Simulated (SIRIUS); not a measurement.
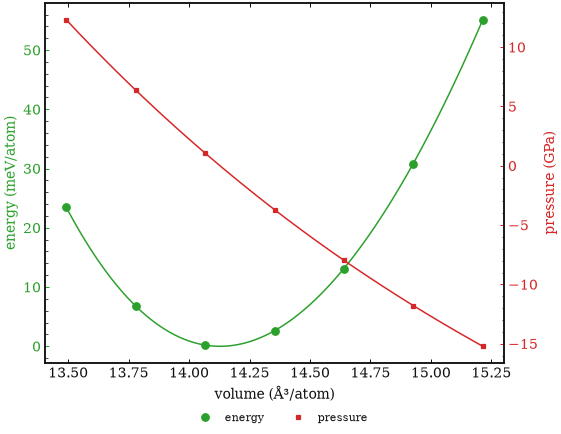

The picture above shows the energy and pressure against volume for MoP, space group P-6m2 (No. 187).

Cell as given: a = 3.223 Å, b = 3.223 Å, c = 3.191 Å, α = 90.00°, β = 90.00°, γ = 120.00°; 2 atoms.

Calculation (SIRIUS 7.10.0): plane-wave DFT, no spin polarisation; energies at scaled volumes of the given cell, shape and fractions fixed, counted from the fit's minimum, third-order Birch-Murnaghan fit. Level: PBEsol.

| setting | value |
| --- | --- |
| k mesh | 10×10×8 |
| occupations | Fermi–Dirac |
| smearing width | 0.05 eV |
| potentials | dojo sr pbesol 0.4.1 standard |
| wave cutoff | 1102 eV |
| density cutoff | 4408 eV |

The numbers behind the figure:

| volume (Å³/atom) | energy (meV/atom) | pressure (GPa) |
| --- | --- | --- |
| 13.49 | 23.51 | 12.31 |
| 13.78 | 6.82 | 6.38 |
| 14.07 | 0.21 | 1.07 |
| 14.35 | 2.62 | −3.70 |
| 14.64 | 13.11 | −7.97 |
| 14.93 | 30.85 | −11.79 |
| 15.21 | 55.08 | −15.22 |

Note: the atomic fractions, and in a volume scan the shape, are frozen while scaling, which makes layered, chain and framework solids too stiff.

Run time: the PBEsol equation of state behind this (2 atoms in its input) took 7.3 min of wall time on one thread of Arm Neoverse V1. The host was shared with other jobs, which can slow a run.
